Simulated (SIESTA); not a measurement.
System: TaS₂, space group P-3m1 (No. 164).

The given structure:
```yaml
crystal:
  lattice:
    - [3.32358, -0.00002, 0.00000]
    - [-1.66180, 2.87830, 0.00000]
    - [0.00000, 0.00000, 5.70737]
  atoms:
    - { symbol: Ta, position: [0.00000, 0.00000, 0.00000] }
    - { symbol: S, position: [0.66667, 0.33333, 0.72833] }
    - { symbol: S, position: [0.33333, 0.66667, 0.27167] }
```

Calculation (SIESTA 5.4.2): DFT in numerical atomic orbitals with pseudopotentials, no spin polarisation; elastic constants in Voigt order on the axes of the given cell. Level: PBEsol.

- k mesh: 7×7×4
- occupations: Fermi–Dirac
- smearing width: 0.05 eV
- potentials: PseudoDojo 0.4 standard, converted to PSML, two zetas on semicore shells
- program settings: basis DZP, mesh cutoff 800 Ry

Predict the Young's modulus as a function of direction in the xy, xz and yz planes.

Over all directions E runs from 60 to 159 GPa, a ratio of 2.6, a strong anisotropy. E is 150 GPa along x, 149 GPa along y and 68 GPa along z, and 70 GPa along the body diagonal x + y + z. The Hill averages are K = 55 GPa and G = 41 GPa; K/G = 1.34.

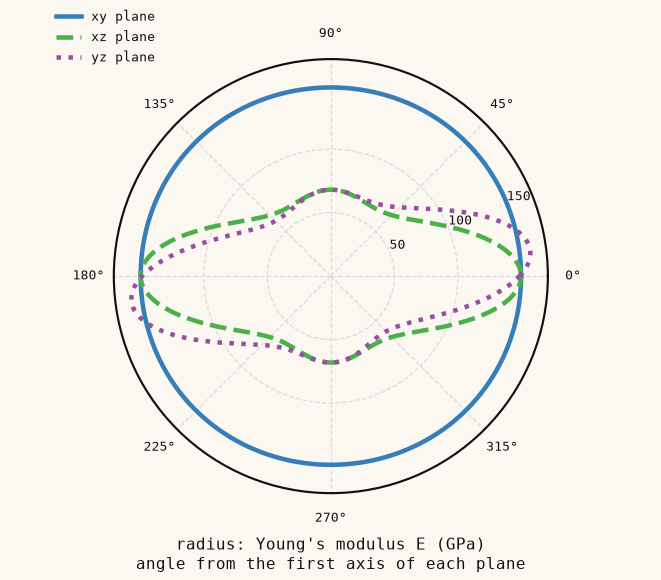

Limits of the calculation: mulliken charges of long orbitals; short basis over semicore shells.

The PBEsol elastic-constant run behind this (3 atoms in its input) took 27 min of wall time on one thread of Arm Neoverse V1. The host was shared, so the time is rough.
